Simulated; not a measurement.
Run report: PtSe$_{2}$ (charge +4), geometry relaxation (part 2 of 2)

The same run, continued: PtSe$_{2}$ (P-3m1, 3 atoms in the cell, total charge +4); DFT, r2SCAN, plane waves, PAW, no spin polarisation; cutoff 500 eV, 12×12×6 k-mesh, Gaussian smearing of 0.02 eV. The structure derives from an entry of the Crystallography Open Database. Some settings of this run were made unusual or wrong on purpose.

Geometry of the input (Å; fractional positions):
```
3.6802  0.0000  0.0000
-1.8401  3.1872  0.0000
0.0000  0.0000  5.7569
Pt 0.0000  0.0000  0.0000
Se 0.3333  0.6667  0.2254
Se 0.6667  0.3333  0.7746
```

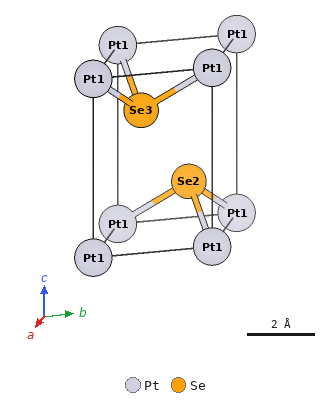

The geometry at step 2 of the log (ball-and-stick view of the cell of the calculation, seen slightly off an axis; atoms are numbered from 1 in the order of the input).

**Output, continued**
```
relax step   4: F+E_penalty+E_count = -23531.70731588 eV  Δ(F+E_penalty+E_count) = -4.170e-2 eV  max|allowed force component| = 1.279e-1 eV/Å  Δτ_max = 0.0009 Å  P = -14.246 GPa  Ω = 67.525 Å³  energy of the carried Pulay correction = +3.323e-16 eV  fix = [volume]  reactions: volume -14.246 GPa  (7 SCF iters, dr2 threshold 3.00e-7 eV, accepted)
Basis set: ecut = 500 eV, 1715 PW (Γ), exchange–correlation on 108×108×180 points (64 copies of the dense FFT grid, shifted against one another)
iter 1 solved again at ethr=3.42e-4 eV; its pass at ethr=3.10e-3 eV (dr2=1.57e-1 eV) is discarded
SCF iter   1: F=—  HF=-23531.647512 eV  |F-HF|=—  |Δ(HF+E_count)|=         —  Δρ=2.02e-2  dr2=1.58e-1  dr2_τ=1.13e-1  ethr=3.42e-4  ⟨swp⟩=1.3  Hψ=14864  notcnv=0
preconditioner: auto → LDOS  [metal: Δε(μ)=0.006 eV  Ē_g=7.571 eV  σ=0.020 eV  W_gap=0.16  n_scr=22 (ndim 8)  ℏωp=19.2 eV  f_vac=0.197  D(μ)=3.39/eV (n_scr^D=36)  β→1.0]
SCF iter   2: F=—  HF=-23531.724828 eV  |F-HF|=—  |Δ(HF+E_count)|=   7.73e-2  Δρ=7.60e-3  dr2=3.55e-2  dr2_τ=1.12e-3  ethr=3.42e-4  ⟨swp⟩=3.0  Hψ=5694  notcnv=0
SCF iter   3: F=—  HF=-23531.716029 eV  |F-HF|=—  |Δ(HF+E_count)|=   8.80e-3  Δρ=1.85e-3  dr2=1.82e-3  dr2_τ=8.00e-4  ethr=7.71e-5  ⟨swp⟩=4.0  Hψ=6055  notcnv=0  defer=7
SCF iter   4: F=—  HF=-23531.716431 eV  |F-HF|=—  |Δ(HF+E_count)|=   4.01e-4  Δρ=1.05e-3  dr2=1.32e-3  dr2_τ=1.24e-4  ethr=3.97e-6  ⟨swp⟩=2.0  Hψ=5524  notcnv=0  defer=10
SCF iter   5: F=—  HF=-23531.716417 eV  |F-HF|=—  |Δ(HF+E_count)|=   1.39e-5  Δρ=5.22e-4  dr2=2.43e-4  dr2_τ=1.57e-6  ethr=2.87e-6  ⟨swp⟩=1.0  Hψ=2798  notcnv=0  defer=10
SCF iter   6: F=—  HF=-23531.716415 eV  |F-HF|=—  |Δ(HF+E_count)|=   1.83e-6  Δρ=1.22e-4  dr2=1.21e-5  dr2_τ=1.27e-7  ethr=5.28e-7  ⟨swp⟩=1.2  Hψ=2825  notcnv=0  defer=10
SCF iter   7: F=—  HF=-23531.716416 eV  |F-HF|=—  |Δ(HF+E_count)|=   1.21e-6  Δρ=2.69e-5  dr2=7.50e-7  dr2_τ=2.33e-8  ethr=2.63e-8  ⟨swp⟩=2.1  Hψ=4052  notcnv=0  defer=10
SCF iter   8: F=-23531.716416 eV  HF=-23531.716416 eV  |F-HF|=5.88e-9  |Δ(HF+E_count)|=   8.84e-8  Δρ=9.67e-6  dr2=4.47e-8  dr2_τ=1.78e-9  ethr=6.52e-10  ⟨swp⟩=5.9  Hψ=12303  notcnv=0
SCF 5 converged in 8 iterations: F = -23531.716416 eV  dr2 = 4.47e-8
relax step   5: F+E_penalty+E_count = -23531.71641606 eV  Δ(F+E_penalty+E_count) = -9.100e-3 eV  max|allowed force component| = 3.986e-2 eV/Å  Δτ_max = 0.0233 Å  P = -15.299 GPa  Ω = 67.525 Å³  fix = [volume]  reactions: volume -15.299 GPa  (8 SCF iters, dr2 threshold 3.00e-7 eV, accepted)
Basis set: ecut = 500 eV, 1727 PW (Γ), exchange–correlation on 108×108×180 points (64 copies of the dense FFT grid, shifted against one another)
iter 1 solved again at ethr=1.28e-5 eV; its pass at ethr=3.10e-3 eV (dr2=5.87e-3 eV) is discarded
SCF iter   1: F=—  HF=-23531.714933 eV  |F-HF|=—  |Δ(HF+E_count)|=         —  Δρ=3.97e-3  dr2=6.48e-3  dr2_τ=4.08e-3  ethr=1.28e-5  ⟨swp⟩=1.8  Hψ=14069  notcnv=0
preconditioner: auto → LDOS  [metal: Δε(μ)=0.006 eV  Ē_g=7.643 eV  σ=0.020 eV  W_gap=0.18  n_scr=22 (ndim 8)  ℏωp=19.2 eV  f_vac=0.202  D(μ)=4.17/eV (n_scr^D=36)  β→1.0]
SCF iter   2: F=—  HF=-23531.717532 eV  |F-HF|=—  |Δ(HF+E_count)|=   2.60e-3  Δρ=1.58e-3  dr2=1.58e-3  dr2_τ=4.11e-5  ethr=1.28e-5  ⟨swp⟩=3.0  Hψ=5665  notcnv=0
SCF iter   3: F=—  HF=-23531.717218 eV  |F-HF|=—  |Δ(HF+E_count)|=   3.15e-4  Δρ=4.32e-4  dr2=2.46e-4  dr2_τ=1.76e-5  ethr=3.44e-6  ⟨swp⟩=2.6  Hψ=4572  notcnv=0
SCF iter   4: F=—  HF=-23531.717221 eV  |F-HF|=—  |Δ(HF+E_count)|=   3.30e-6  Δρ=2.95e-4  dr2=1.05e-4  dr2_τ=2.70e-6  ethr=5.35e-7  ⟨swp⟩=2.0  Hψ=3486  notcnv=0
SCF iter   5: F=—  HF=-23531.717212 eV  |F-HF|=—  |Δ(HF+E_count)|=   9.27e-6  Δρ=4.56e-5  dr2=8.33e-7  dr2_τ=1.09e-6  ethr=2.29e-7  ⟨swp⟩=1.0  Hψ=2801  notcnv=0
SCF iter   6: F=—  HF=-23531.717213 eV  |F-HF|=—  |Δ(HF+E_count)|=   1.10e-6  Δρ=1.07e-5  dr2=1.56e-7  dr2_τ=3.55e-9  ethr=2.44e-10  ⟨swp⟩=6.1  Hψ=14291  notcnv=0
SCF iter   7: F=-23531.717213 eV  HF=-23531.717213 eV  |F-HF|=1.65e-8  |Δ(HF+E_count)|=   2.24e-8  Δρ=3.98e-6  dr2=9.42e-9  dr2_τ=1.01e-9  ethr=2.44e-10  ⟨swp⟩=4.1  Hψ=10177  notcnv=0
SCF 6 converged in 7 iterations: F = -23531.717213 eV  dr2 = 9.42e-9
relax step   6: F+E_penalty+E_count = -23531.71721266 eV  Δ(F+E_penalty+E_count) = -7.966e-4 eV  max|allowed force component| = 5.888e-3 eV/Å  Δτ_max = 0.0045 Å  P = -15.069 GPa  Ω = 67.525 Å³  fix = [volume]  reactions: volume -15.069 GPa  (7 SCF iters, dr2 threshold 1.12e-7 eV, accepted)
Basis set: ecut = 500 eV, 1727 PW (Γ), exchange–correlation on 108×108×192 points (64 copies of the dense FFT grid, shifted against one another)
Initial wavefunctions: pseudopotential atomic-orbital guess (no wavefunctions were taken with the density)
iter 1 solved again at ethr=6.02e-8 eV; its pass at ethr=3.10e-3 eV (dr2=2.77e-5 eV) is discarded
SCF iter   1: F=—  HF=-23531.713780 eV  |F-HF|=—  |Δ(HF+E_count)|=         —  Δρ=5.16e-4  dr2=1.30e-5  dr2_τ=1.59e-5  ethr=6.02e-8  ⟨swp⟩=3.9  Hψ=19539  notcnv=0
preconditioner: auto → LDOS  [metal: Δε(μ)=0.012 eV  Ē_g=7.635 eV  σ=0.020 eV  W_gap=0.33  n_scr=22 (ndim 8)  ℏωp=19.2 eV  f_vac=0.202  D(μ)=4.01/eV (n_scr^D=36)  β→1.0]
SCF iter   2: F=—  HF=-23531.717512 eV  |F-HF|=—  |Δ(HF+E_count)|=   3.73e-3  Δρ=5.33e-5  dr2=3.87e-6  dr2_τ=3.25e-7  ethr=2.83e-8  ⟨swp⟩=3.8  Hψ=6329  notcnv=0
SCF iter   3: F=—  HF=-23531.717509 eV  |F-HF|=—  |Δ(HF+E_count)|=   3.00e-6  Δρ=2.94e-5  dr2=1.11e-6  dr2_τ=1.32e-7  ethr=8.42e-9  ⟨swp⟩=2.2  Hψ=3545  notcnv=0
SCF iter   4: F=—  HF=-23531.717512 eV  |F-HF|=—  |Δ(HF+E_count)|=   2.06e-6  Δρ=1.03e-5  dr2=2.23e-7  dr2_τ=1.46e-8  ethr=2.42e-9  ⟨swp⟩=1.0  Hψ=2804  notcnv=0
SCF iter   5: F=—  HF=-23531.717512 eV  |F-HF|=—  |Δ(HF+E_count)|=   1.70e-7  Δρ=3.98e-6  dr2=2.22e-8  dr2_τ=1.62e-9  ethr=4.84e-10  ⟨swp⟩=2.1  Hψ=3767  notcnv=0
SCF iter   6: F=—  HF=-23531.717512 eV  |F-HF|=—  |Δ(HF+E_count)|=   3.27e-9  Δρ=8.87e-7  dr2=5.69e-10  dr2_τ=4.41e-11  ethr=4.82e-11  ⟨swp⟩=2.6  Hψ=4242  notcnv=0
SCF iter   7: F=-23531.717512 eV  HF=-23531.717512 eV  |F-HF|=1.46e-11  |Δ(HF+E_count)|=  8.00e-11  Δρ=2.82e-7  dr2=6.54e-11  dr2_τ=2.80e-12  ethr=1.00e-12  ⟨swp⟩=5.0  Hψ=10452  notcnv=0
SCF 7 converged in 7 iterations: F = -23531.717512 eV  dr2 = 6.54e-11
relax step   7: F+E_penalty+E_count = -23531.71751173 eV  Δ(F+E_penalty+E_count) = -2.991e-4 eV  max|allowed force component| = 5.776e-3 eV/Å  Δτ_max = 0.0000 Å  P = -15.071 GPa  Ω = 67.525 Å³  fix = [volume]  reactions: volume -15.071 GPa  stress off target by 5.18e-3 GPa on what of the cell is left free  SCF on the basis re-selected at this cell (its energy is not comparable with the rows above)  (7 SCF iters)
basis re-selected at this cell: Δ(F+E_penalty+E_count) = -2.991e-4 eV, ΔP = -0.002 GPa vs the last step (what re-selecting the basis moved, of the pressure what is left beyond the Pulay correction that the steps carried, after the strain that the cell walked since its last selection, with what the two solves' SCF thresholds leave and, on support functions, any second-order correction that the steps lacked; it is no measure of the basis error at this ecutwfc). The dense FFT grid was sized anew with the basis: this SCF ran on 27×27×48 points, the steps before it on 27×27×45, so part of this shift can come from that change (see relax.cell in the input reference). This SCF's stress stands 5.18e-3 GPa from its target on what of the cell is left free (relax.cell.stress_tol is 1.00e-1 GPa) and its largest allowed force component is 5.78e-3 eV/Å (relax.f_tol is 1.00e-2 eV/Å): within both
SCF converged after 7 iterations
Free energy (F): -23531.717512 eV
Harris-Foulkes:  -23531.717512 eV  (|F-HF|=1.46e-11)
Internal energy: -23531.716703 eV  (E = F + TS)
E sigma→0 (E₀):  -23531.717107 eV
Entropy (-TS):   -0.000809 eV (-0.270 meV/atom)
Fermi energy:    8.516724 eV
--- Per-component energies (eV) ---
  E_band       = -1194.520090
  E_kinetic    = 791.317761
  E_local      = -7363.521352  (includes V_loc(G=0)·N_el)
  E_nonlocal   = -982.725982
  E_hartree    = 3356.113502
  E_xc         = -395.747432
  E_vxc        = -477.924069  (∫ρ·V_xc dr)
  E_paw        = -13337.586736  (= ΣΔE_a)
  E_vpaw       = 97.149914  (= ΣTr[D̂ρ^β])
  E_aug_tail   = -0.000271  (compensation charges beyond the density's cutoff)
  E_vtau       = 28.956985  (kinetic-family band-sum trace: ∫τ·v_τ [+ j·A + Jᵃ·Aᵃ] dr)
  E_ewald      = -5595.805157
  E_core_change = -3.761035  (= ΣΔE_core)
  E_smearing   = -0.000809  (= −TS)
  E_closure    = 0.000000  (closes the sum)
  E_deformation_potential = 65.202425  (in the stress; not in F)
  Σ components = -23531.717512   (vs F -23531.717512, Δ=0.00e0)
--- Forces (eV/Å), atoms counted from 1 ---
  atom   1  Pt     0.00000000     0.00000000     0.00000000
  atom   2  Se     0.00000000     0.00000000    -0.00577565
  atom   3  Se     0.00000000     0.00000000     0.00577565
  max |Σ_I F_I| component: 8.41e-30 eV/Å
--- Stress (GPa, compression-positive) ---
      -15.068136       0.000000      -0.000000
       -0.000000     -15.068136       0.000000
        0.000000      -0.000000     -15.075911
  P = ⅓ Tr σ = -15.0707 GPa (-150.707 kbar)
--- Band table (eV; the first three rows and the last of 100) ---
  k-point 0: bands = ["-91.7091", "-45.2741", "-45.2264", "-45.2264", "-40.5612", "-40.5612", "-40.5601", "-40.5601", "-40.5490", "-40.5490", "-40.5480", "-40.5480", "-40.5421", "-40.5417", "-4.7780", "-3.5126", "4.2139", "5.0831", "5.0831", "6.6856", "6.6856", "7.4454", "9.7446", "10.2600", "10.2600", "12.2654", "12.2654", "15.7054"]
  k-point 1: bands = ["-91.7091", "-45.2741", "-45.2264", "-45.2264", "-40.5612", "-40.5612", "-40.5601", "-40.5601", "-40.5490", "-40.5490", "-40.5480", "-40.5480", "-40.5421", "-40.5417", "-4.7379", "-3.5771", "4.3441", "5.0849", "5.0849", "6.6852", "6.6852", "7.4852", "9.4081", "10.2296", "10.2296", "12.3122", "12.3122", "16.0764"]
  k-point 2: bands = ["-91.7091", "-45.2741", "-45.2264", "-45.2264", "-40.5611", "-40.5611", "-40.5601", "-40.5601", "-40.5489", "-40.5489", "-40.5481", "-40.5481", "-40.5420", "-40.5418", "-4.6429", "-3.7199", "4.6286", "5.0884", "5.0884", "6.6845", "6.6845", "7.6411", "8.6869", "10.1721", "10.1721", "12.4030", "12.4030", "16.8212"]
  k-point 99: bands = ["-91.7086", "-45.2721", "-45.2396", "-45.2396", "-40.5604", "-40.5600", "-40.5600", "-40.5592", "-40.5489", "-40.5484", "-40.5484", "-40.5482", "-40.5410", "-40.5410", "-3.2248", "-3.2248", "4.9336", "5.0682", "5.0682", "6.0053", "6.0053", "7.2062", "7.5125", "8.5248", "8.5248", "11.8407", "11.8407", "16.4426"]
--- Relaxed structure (6 steps of the walk, 6 accepted, 1 SCFs on fresh bases) ---
  F+E_penalty+E_count = -23531.71751173 eV   max|allowed force component| = 5.776e-3 eV/Å   (the final SCF, on the basis selected at the relaxed cell)
  cell:  # Å, volume = 67.5248 Å³
    - [3.533775448593939, -1.856611773842797e-33, 2.610860306966434e-34]
    - [-1.7668877242969696, 3.060339309752102, 4.890430673567995e-18]
    - [4.084109062226718e-34, 8.833446241439022e-18, 6.243885602855049]
  atoms:
    - { symbol: Pt, position: [-1.3236999040896585e-33, 2.366755630700755e-34, -2.4043686147797575e-18] }
    - { symbol: Se, position: [0.3333333333333332, 0.6666666666666664, 0.25392578587022] }
    - { symbol: Se, position: [0.6666666666666666, 0.3333333333333332, 0.74607421412978] }
```

**Trajectory as extended XYZ (Å, eV, eV/Å), 7 frames, from step=1 to step=7**
```
3
Lattice="3.6802 0.0000 0.0000 -1.8401 3.1872 0.0000 0.0000 0.0000 5.7569" Properties=species:S:1:pos:R:3:forces:R:3 step=1 energy=-23531.48871 pressure_GPa=-6.69
Pt    0.0000    0.0000    0.0000    0.0000   0.0000   0.0000
Se    0.0000    2.1248    1.2977    0.0000   0.0000   1.3144
Se    1.8401    1.0624    4.4592    0.0000   0.0000  -1.3144
3
Lattice="3.7468 0.0000 0.0000 -1.8734 3.2448 0.0000 0.0000 0.0000 5.5542" Properties=species:S:1:pos:R:3:forces:R:3 step=2 energy=-23531.58096 pressure_GPa=-17.28
Pt    0.0000    0.0000    0.0000    0.0000   0.0000   0.0000
Se    0.0000    2.1632    1.4401    0.0000   0.0000  -0.6212
Se    1.8734    1.0816    4.1141    0.0000   0.0000   0.6212
3
Lattice="3.6824 0.0000 0.0000 -1.8412 3.1891 0.0000 0.0000 0.0000 5.7499" Properties=species:S:1:pos:R:3:forces:R:3 step=3 energy=-23531.66562 pressure_GPa=-14.81
Pt    0.0000    0.0000    0.0000    0.0000   0.0000   0.0000
Se    0.0000    2.1261    1.4421    0.0000   0.0000  -0.0687
Se    1.8412    1.0630    4.3078    0.0000   0.0000   0.0687
3
Lattice="3.5944 0.0000 0.0000 -1.7972 3.1128 0.0000 0.0000 0.0000 6.0352" Properties=species:S:1:pos:R:3:forces:R:3 step=4 energy=-23531.70732 pressure_GPa=-14.25
Pt    0.0000    0.0000    0.0000    0.0000   0.0000   0.0000
Se    0.0000    2.0752    1.5128    0.0000   0.0000   0.1279
Se    1.7972    1.0376    4.5224    0.0000   0.0000  -0.1279
3
Lattice="3.5199 0.0000 0.0000 -1.7600 3.0483 0.0000 0.0000 0.0000 6.2931" Properties=species:S:1:pos:R:3:forces:R:3 step=5 energy=-23531.71642 pressure_GPa=-15.30
Pt    0.0000    0.0000    0.0000    0.0000   0.0000   0.0000
Se    0.0000    2.0322    1.6029    0.0000   0.0000  -0.0399
Se    1.7600    1.0161    4.6902    0.0000   0.0000   0.0399
3
Lattice="3.5338 0.0000 0.0000 -1.7669 3.0603 0.0000 0.0000 0.0000 6.2439" Properties=species:S:1:pos:R:3:forces:R:3 step=6 energy=-23531.71721 pressure_GPa=-15.07
Pt    0.0000    0.0000    0.0000    0.0000   0.0000   0.0000
Se    0.0000    2.0402    1.5855    0.0000   0.0000  -0.0059
Se    1.7669    1.0201    4.6584    0.0000   0.0000   0.0059
3
Lattice="3.5338 0.0000 0.0000 -1.7669 3.0603 0.0000 0.0000 0.0000 6.2439" Properties=species:S:1:pos:R:3:forces:R:3 step=7 energy=-23531.71751 pressure_GPa=-15.07
Pt    0.0000    0.0000    0.0000    0.0000   0.0000   0.0000
Se    0.0000    2.0402    1.5855    0.0000   0.0000  -0.0058
Se    1.7669    1.0201    4.6584    0.0000   0.0000   0.0058
```

**Outcome**

- outcome: converged
- space group (tolerance 0.01 Å): P-3m1 (164)
- electrons treated: 46
- free energy: −23531.7175 eV
- Fermi energy: 8.517 eV
- gap on the k-point mesh: none (metallic)
- pressure: −15.07 GPa
- final volume: 67.52 Å³
- largest force (length of the vector) at the end: 0.006 eV/Å
- final cell: a = 3.534 Å, b = 3.534 Å, c = 6.244 Å, α = 90.00°, β = 90.00°, γ = 120.00°
- hardware: 1 thread of Arm Neoverse V2, 24 GiB of memory available, shared host
- wall time: 2.7 min
- peak memory: 0.62 GiB

The input was spoiled on purpose: a charge that the system can't hold (`total_charge`). The cell cannot bind or give up so many electrons; the background charge dominates. The program still converged, but the numbers can't be taken as results for the intended system.
